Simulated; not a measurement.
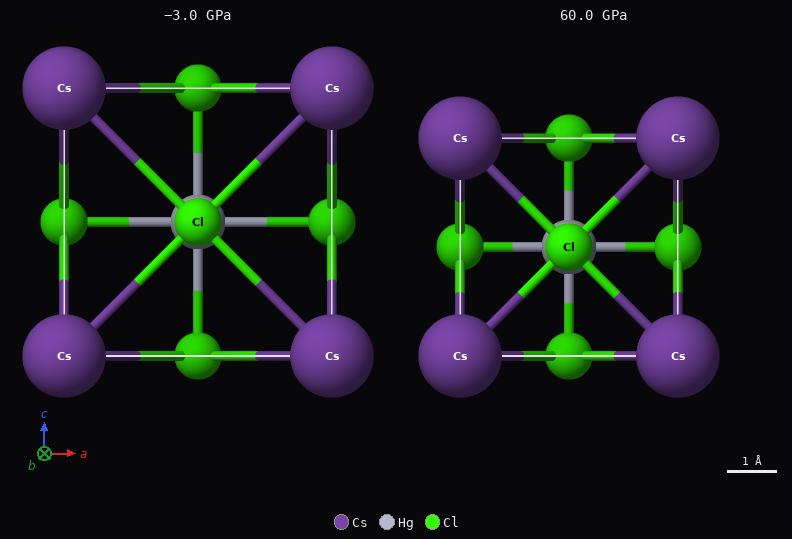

Crystalline CsHgCl$_{3}$ (set up in Pm-3m), relaxed (cell and atoms) at several target pressures. The picture shows the first and the last member. The picture is a ball-and-stick view of the cell of the calculation, seen along the b axis.

Computed with an electronic-structure code: DFT PBEsol, scalar-relativistic, plane waves, PAW. Settings: plane-wave cutoff 420 eV; k-point mesh 8 × 8 × 8; occupations gaussian; smearing width 0.1 eV; no spin polarisation; cell and atoms relaxed; force threshold 0.008 eV/Å.

| pressure (GPa) | volume (Å³/atom) | a (Å) |
| --- | --- | --- |
| −3.0 | 32.972 | 5.483 |
| 0.0 | 29.262 | 5.269 |
| 3.0 | ? | ? |
| 8.0 | 24.990 | 4.999 |
| 15.0 | 23.032 | 4.865 |
| 30.0 | 20.485 | 4.679 |
| 60.0 | 17.722 | 4.458 |

Q: Fill in the missing row.

A: Murnaghan's form V = V₀(1 + B′P/B₀)^(−1/B′), with V₀ = 29.262 Å³ from the row at zero pressure, fits the other rows with B₀ = 33.2 GPa and B′ = 4.50 (largest miss 0.177 Å³). At 3.0 GPa it gives 29.262 × (1 + 4.50 × 3.0/33.2)^(−1/4.50) = 27.125 Å³ per atom. The calculation gives 27.206 Å³/atom (a = 5.143 Å). The estimate is 0.081 Å³/atom too low. From the first member to the last: Cl–Cs 3.877 → 3.152 Å, Cl–Hg 2.742 → 2.229 Å.

The whole series:

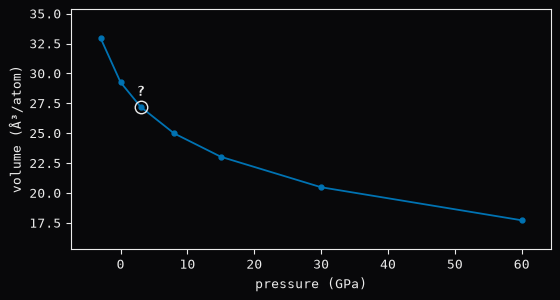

Each member starts from this one structure; whether another phase lies lower wasn't checked.

Cost: 7 of the runs behind this (inputs of 5 atoms) needed 9.4 to 36 s of wall time each (median 26 s), on one thread of Intel Xeon 6975P-C (Granite Rapids) or Intel Xeon Platinum 8488C (Sapphire Rapids). Of these: PBEsol cell relaxation, 9.4 s. Launch command: `dft run input.yaml --threads 1 --pin off --max-ram 2560MiB --backend cpu --events-out ev --progress --plain --runs-dir out`. The hosts were shared with other jobs. The program was a development build.
